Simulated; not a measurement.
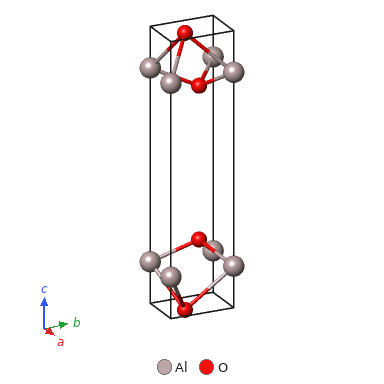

System: Al₂O₃, space group P-6m2 (No. 187). The picture shows the cell.

Starting cell:
```xyz
5
Lattice="2.8843 0.0000 0.0000 -1.4422 2.4979 0.0000 0.0000 0.0000 9.3368" Properties=species:S:1:pos:R:3 pbc="T T T"
Al    0.0000    0.0000    1.4004
Al    0.0000    0.0000    7.9363
O     0.0000    1.6653    2.0757
O     1.4422    0.8326    0.0000
O     0.0000    1.6653    7.2610
```

Method: deformation of a crystal at fixed volume, lengths along the axis scaled against those across it, fractional coordinates fixed, by plane-wave density functional theory with PAW datasets, free energies less that of the undisturbed cell, pressure positive in compression; scalar-relativistic. Level: LDA, no spin polarisation.

wave cutoff 420 eV; k mesh 12×12×4; occupations Gaussian; smearing width 0.05 eV; k shift (0, 0, 0) (mesh steps); start as given; path axial; axis direction (0, 0, 1) (Cartesian unit vector).

Describe the result: the energy change and pressure against relative axial ratio. The relative axial ratio takes the values 0.80, 0.85, 0.92, 0.96, 1.00, 1.05, 1.10, 1.20, 1.30.

The energy change is 336 meV/atom at relative axial ratio 0.80 and 456 meV/atom at 1.30; the lowest computed point is at relative axial ratio 1.00 (0 meV/atom). The pressure rises from −14.6 GPa at relative axial ratio 0.80 to 8.7 GPa at 1.30, and changes sign near 1.14.

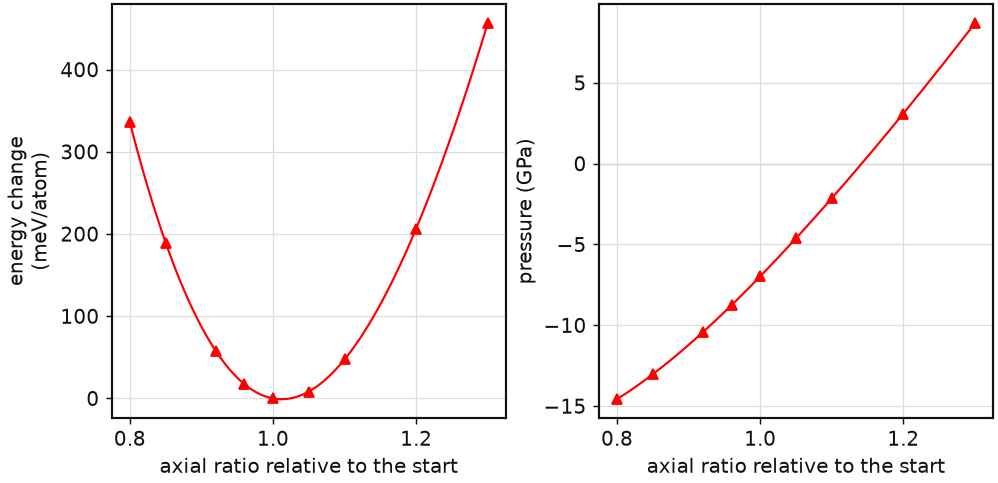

Caveats: reference crystal is not relaxed; the atomic fractions, and in a volume scan the shape, are frozen while scaling, which makes layered, chain and framework solids too stiff.

Time and hardware: 9 of the runs behind this (LDA single point; inputs of 5 atoms) needed 3.3 to 4.3 s of wall time each (median 3.7 s), on one thread (processor not recorded). Launch command: `dft run input.yaml --threads 1 --pin off --max-ram 1228MiB --backend cpu --events-out ev --progress --plain --runs-dir out`. The program was a development build.
